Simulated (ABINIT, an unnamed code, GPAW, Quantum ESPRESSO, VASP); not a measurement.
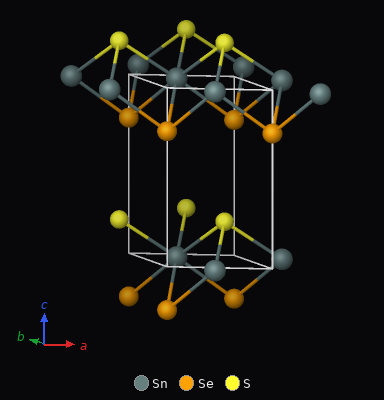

SnSeS, space group P3m1 (No. 156), a = 3.760 Å, b = 3.760 Å, c = 6.364 Å, α = 90.00°, β = 90.00°, γ = 120.00°. We look at a ball-and-stick model of the crystal slightly off an axis. Lines trace the edges of the conventional unit cell. Atoms just outside the outline that bond to atoms inside are added. The cell is a structure listed in the Materials Project. It needn't be the stable form of this composition.

One fixed geometry in five programs or potential sets. Alike in all runs: functional PBE; k mesh 8 × 8 × 4 on the run's cell of 3 atoms; occupations fermi-dirac, width 0.05 eV; no spin polarisation; no spin-orbit coupling.

| program | gap (eV) | pressure (GPa) |
| --- | --- | --- |
| ABINIT (JTH PAW PBE v2.0) | 0.99 | 1.9 |
| Quantum ESPRESSO (SSSP 1.3 efficiency) | 0.99 | 2.1 |
| GPAW (PAW data 1.2.1) | 1.01 | 1.7 |
| VASP (PBE potentials, release 64 Sn_d, Se, S) | ? | ? |
| unnamed-code LAPW (all-electron) | 1.00 | 2.0 |

**Estimate the row of VASP (PBE potentials, release 64 Sn_d, Se, S).**

A gap of 0.99 eV and a pressure of 2.0 GPa. The other rows span 0.99 to 1.01 eV and 1.7 to 2.1 GPa.

Gaps are the least found among the computed k-points, which can miss the band edges. Plane-wave pressures hold the error of each finite cutoff.

Caveat: GGAs such as PBE, without a dispersion term, bind van der Waals layers too weakly, while LDA tends to overbind them.

Time and hardware:

|  | ABINIT | Quantum ESPRESSO | GPAW | VASP | unnamed code |
| --- | --- | --- | --- | --- | --- |
| wall time | - | - | - | - | 20 s |
| run on | 1 thread | 1 thread | 1 thread | 1 core | 2 threads |
| processor | Arm Neoverse V2 | Arm Neoverse V2 | Arm Neoverse V1 | Intel Xeon Platinum 8559C (Emerald Rapids) | Arm Neoverse V2 |
| launch command | `abinit run.abi > log 2>&1` | `OMP_NUM_THREADS=1 pw.x -in pw.in > pw.out` | `OMP_NUM_THREADS=1 python run.py` | `mpirun -np 1 vasp_std > vasp.out` | `dft run input.yaml --threads 2 --pin off --max-ram 6144MiB --backend cpu --events-out ev --progress --plain --runs-dir out` |

Each time is that of a single run on a host shared with other jobs, which can slow it. A run may also have computed things that aren't shown. The unnamed code was a development build. Quantum ESPRESSO was version 7.5.
